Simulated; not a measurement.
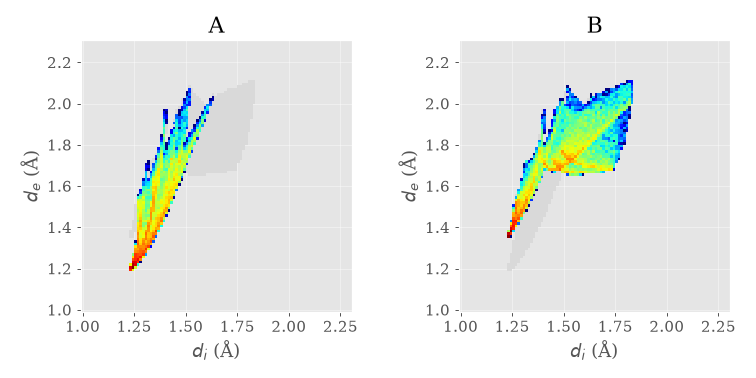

Fingerprint plots of the Hirshfeld surface computed for one P2 unit (covalently bonded non-metal atoms) in VP2 (C2/m, No. 12), each panel colouring one kind of contact over the whole plot in grey. The kinds are P···P, P···V, in shuffled order.

The surface is where the fragment's share of the procrystal density (the sum of the densities of spherically averaged neutral Hartree-Fock atoms) equals one half. d_i and d_e are the distances from the surface to the nearest nucleus inside and outside.

Origin of the cell: coordinates from a relaxation with the program, DFT PBE, scalar-relativistic, plane waves, PAW.

```xyz
12
Lattice="8.4561 0.0000 0.0000 0.0000 3.1066 0.0000 -3.4973 0.0000 6.2611" Properties=species:S:1:pos:R:3 pbc="T T T"
V    -1.1191    0.0000    4.3701
V     6.0779    0.0000    1.8910
P    -0.3703    1.5533    6.0743
P     5.3291    1.5533    0.1869
P    -0.5539    1.5533    2.5106
P     5.5128    1.5533    3.7506
V     3.1090    1.5533    4.3701
V     1.8499    1.5533    1.8910
P     3.8578    0.0000    6.0743
P     1.1011    0.0000    0.1869
P     3.6741    0.0000    2.5106
P     1.2847    0.0000    3.7506
```

Q: Which panel shows which contact, and what share of the surface does each take?

A: A: P···V, 46 % of the area, smallest d_i + d_e about 2.4 Å. B: P···P, 54 % of the area, smallest d_i + d_e about 2.6 Å.

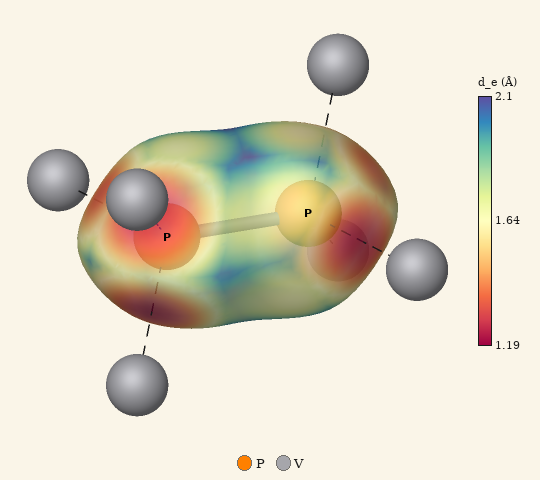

Hirshfeld surface computed for one P2 unit (covalently bonded non-metal atoms) in VP₂ in space group C2/m, coloured by d_e. Dashed lines lead to the closest neighbours outside.

Time and hardware: a run of the PBE cell relaxation behind this (6 atoms in its input) took 71 s of wall time on 2 threads of Intel Xeon at 2.6 GHz (Ice Lake), with a peak memory of 0.78 GiB. Command: `dft run input.yaml --threads 2 --pin off --max-ram 5120MiB --backend cpu --events-out ev --progress --plain --runs-dir out`. The host was shared with other jobs. The program was a development build.
